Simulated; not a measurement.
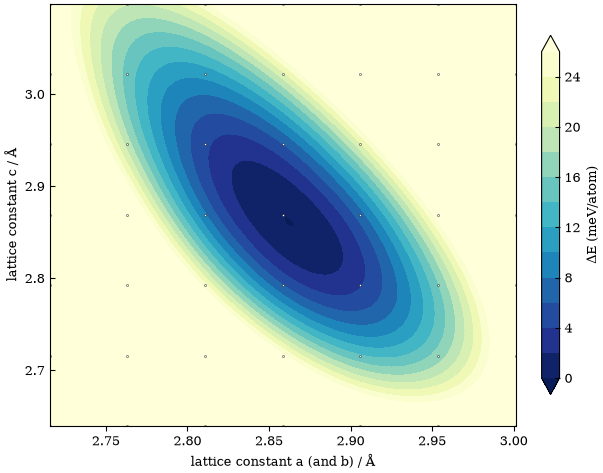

AlNi (P4/mmm, No. 123; 2 atoms in the cell). 
- The energy is mapped over the lattice constants a and c of the conventional cell.
- Coordinates scanned: (1) lattice constant a (and b); (2) lattice constant c.
- Nothing is relaxed (symmetry fixes all fractional coordinates).
- The grid has 7 × 7 points.
- Energies: meV/atom, counted from the lowest grid point.
- The runs have no spin polarisation; a magnetic state may lie lower.
- Computed with DFT PBEsol, scalar-relativistic, plane waves, PAW. Settings: cutoff 520 eV, k-mesh 16×16×16, gaussian smearing 0.15 eV, no spin polarisation.

Drawn: filled contours, dots at the grid points, one colour for all values above the top of the scale. Between grid points the surface is interpolated.

Question: Estimate the position of the minimum and the force constants in these coordinates.

Answer: The interpolated minimum is at lattice constant a (and b) ≈ 2.862 Å, lattice constant c ≈ 2.863 Å. The curvatures there are about 13 eV/Å² and 4.2 eV/Å², with a cross term of about 5.1 eV/Å² (per cell of 2 atoms). Round the minimum the valley is strongly tilted: raising lattice constant a (and b) shifts the best value of lattice constant c downwards (coupling k₁₂/√(k₁₁k₂₂) about 0.7).

PAW datasets: the set soft_1.

Time and hardware: the run behind this (2 atoms in its input) took 14 min on 2 threads of Arm Neoverse N1. The command was `dft run input.yaml --threads 2 --pin off --max-ram 4096MiB --backend cpu --events-out ev --progress --plain --runs-dir out`. The host was shared with other jobs. The program was a development build.
